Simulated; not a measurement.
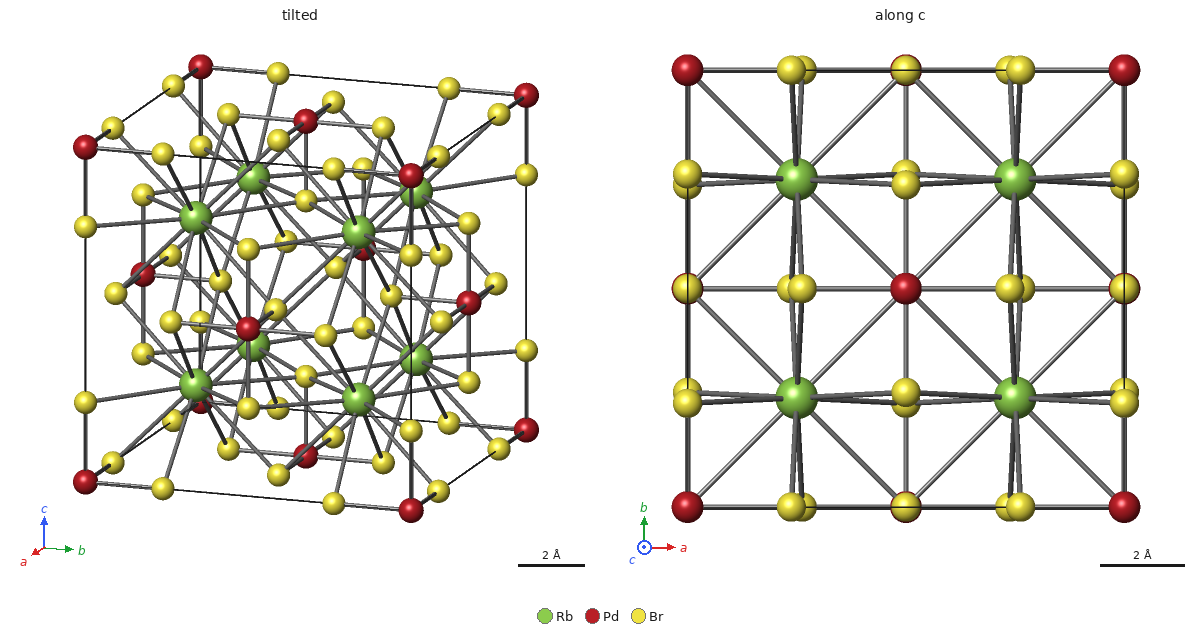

Ball-and-stick drawing of the structure, looking slightly off an axis and along the c axis. The box is the conventional unit cell; atoms on or close to its faces, edges and corners are drawn wherever they repeat.

Rb₂PdBr₆, space group Fm-3m (No. 225), a = 10.485 Å, b = 10.485 Å, c = 10.485 Å, α = 90.00°, β = 90.00°, γ = 90.00°. The initial geometry was a structure as deposited in the Crystallography Open Database. Earlier steps of the study, as a rule a relaxation of our own, may have changed the cell and positions, so they can lie some per cent off the listed ones. It went into a calculation with the program.

This one geometry was computed with an electronic-structure code (DFT, plane waves, PAW) at five levels of theory: PBE with spin-orbit coupling, HSE06, PBE, r2SCAN and PBE0. It was relaxed beforehand with r2SCAN.

**How does the band gap change with the level of theory?**

PBE with spin-orbit coupling: a gap of 0.46 eV, indirect; PBE: a gap of 0.53 eV, indirect; r2SCAN: a gap of 0.71 eV, indirect; HSE06: a gap of 1.43 eV, indirect; PBE0: a gap of 2.12 eV, indirect.

**Collect the results in a table.**

| level | cutoff (eV) | k-mesh of the run's cell | gap (eV) | pressure (GPa) |
| --- | --- | --- | --- | --- |
| PBE with spin-orbit coupling | 420 | 4×4×4 | 0.46 | 1.1 |
| HSE06 | 420 | 4×4×4 | 1.43 | -0.1 |
| PBE | 420 | 4×4×4 | 0.53 | 1.0 |
| r2SCAN | 500 | 4×4×4 | 0.71 | 0.0 |
| PBE0 | 420 | 4×4×4 | 2.12 | -0.2 |

Gaps are taken on the k-mesh, the band path or extra points of each run.

Timing: 5 timed runs behind this (inputs of 9 atoms) took 9.9 to 82 s of wall time each (median 17 s), on 2 threads of AMD EPYC 7R13 (Zen 3), plus one NVIDIA H100 GPU for 3 of the runs. For example: r2SCAN single point, 9.9 s on 2 threads; PBE band structure, 10 s on 2 threads; HSE06 single point, 72 s on one NVIDIA H100 GPU, with 2 threads; PBE0 single point, 82 s on one NVIDIA H100 GPU, with 2 threads. Each time covers all that its run computed. The hosts were shared with other jobs. The program was a development build.
